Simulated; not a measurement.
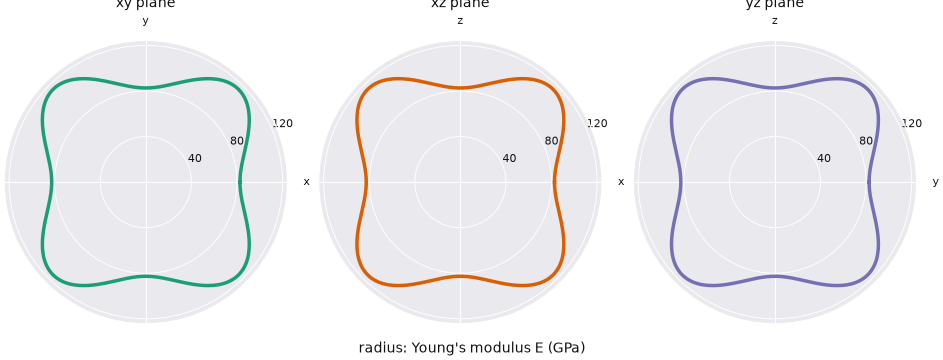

Caption: Young's modulus as a function of direction in the xy, xz and yz planes for BeTe, space group F-43m (No. 216).

Over all directions E runs from 83 to 132 GPa, a ratio of 1.60. E is 83 GPa along x, y and z alike, and 132 GPa along the body diagonal x + y + z. The Hill averages are K = 73 GPa and G = 44 GPa; K/G = 1.66.

Computed with an electronic-structure code: plane-wave DFT, no spin polarisation; elastic constants in Voigt order on the axes of the given cell. Level: PBE.

- k mesh: 6×6×6
- occupations: fixed
- potentials: built-in PAW
- wave cutoff: 420 eV
- density cutoff: 1680 eV
- program settings: xc grid level 2, xc grid task forces

Structure:
```xyz
2
Lattice="0.0000 2.7700 2.7700 2.7700 0.0000 2.7700 2.7700 2.7700 0.0000" Properties=species:S:1:pos:R:3 pbc="T T T"
Te    4.1550    4.1550    4.1550
Be    0.0000    0.0000    0.0000
```

Limits of the calculation: cell stressed by over 3 GPa.

Input of the run:
```
crystal:
  lattice:
    - [0.0, 2.77, 2.77]
    - [2.77, 0.0, 2.77]
    - [2.77, 2.77, 0.0]
  atoms:
    - { symbol: Te, position: [0.75, 0.75, 0.75] }
    - { symbol: Be, position: [0.0, 0.0, 0.0] }
hamiltonian:
  xc: pbe
  pseudopotentials: { kind: paw }
kpoints:
  mp_grid: { grid: [6, 6, 6] }
scf:
  occupations: { method: fixed }
output:
  forces: true
  stress: true
elastic:
  mode: relaxed_ion
  stencil: two_point
```

Run as:
```bash
dft run input.yaml --threads 2 --pin off --max-ram 5632MiB --backend cpu --events-out ev --progress --plain --runs-dir out
```

Timing: the PBE elastic-constant run behind this (2 atoms in its input) took 41 s of wall time on 2 threads of Intel Xeon at 2.5 GHz (Skylake/Cascade Lake), with a peak memory of 0.37 GiB. The host was shared, so the time is rough. The program was a development build.
